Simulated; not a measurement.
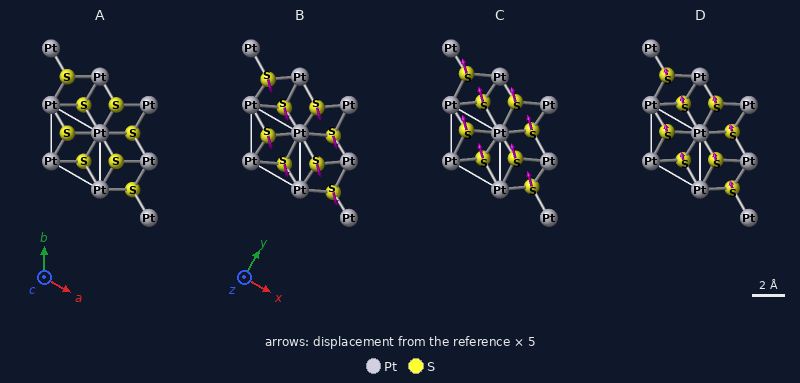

Energy scan for crystalline PtS2 (P-3m1), in which the whole S sublattice is shifted rigidly, along Cartesian [1 -1 0], all else fixed. A ball-and-stick model of the cell of the calculation, repeated 2 × 2 × 1 with one cell outlined, seen along the c axis. Purple arrows: displacements from the reference.

All numbers below come from DFT PBE, scalar-relativistic, plane waves, PAW. (plane-wave cutoff 420 eV; k-point mesh 12 × 12 × 8; occupations gaussian; smearing width 0.05 eV; no spin polarisation). Energies (free energies at the smearing named) are counted from the cell as listed in its source, which wasn't relaxed.

> Rank the frames from lowest to highest energy.

Lowest first: A (the displacement 0.00 Å, 0 meV/cell), D (the displacement −0.10 Å, 81 meV/cell), B (the displacement 0.175 Å, 249 meV/cell), C (the displacement −0.20 Å, 326 meV/cell). Over the whole scan: of the computed points the lowest is at the displacement 0.00 Å, 0 meV/cell. The end points stand at 326 meV/cell (−0.20 Å) and 326 meV/cell (0.20 Å). A fit over the points gives a curvature at zero of about 16 eV/Å² per cell. The well is symmetric. At the highest point the shortest interatomic distance is 2.24 Å, against 2.40 Å in the reference. The distortion takes the space group from P-3m1 to P1.

Limits of the set-up: without a dispersion correction the spacing of layers or molecules that only dispersion holds together is unreliable.

Run times: 7 of the runs behind this (PBE single point; inputs of 3 atoms) needed 4.3 to 44 s of wall time each (median 40 s), on one thread of AMD EPYC 7R43 (Zen 3) or Intel Xeon 6975P-C (Granite Rapids). Launch command: `dft run input.yaml --threads 1 --pin off --max-ram 2560MiB --backend cpu --events-out ev --progress --plain --runs-dir out`. The hosts were shared, so the times are rough. The program was a development build.
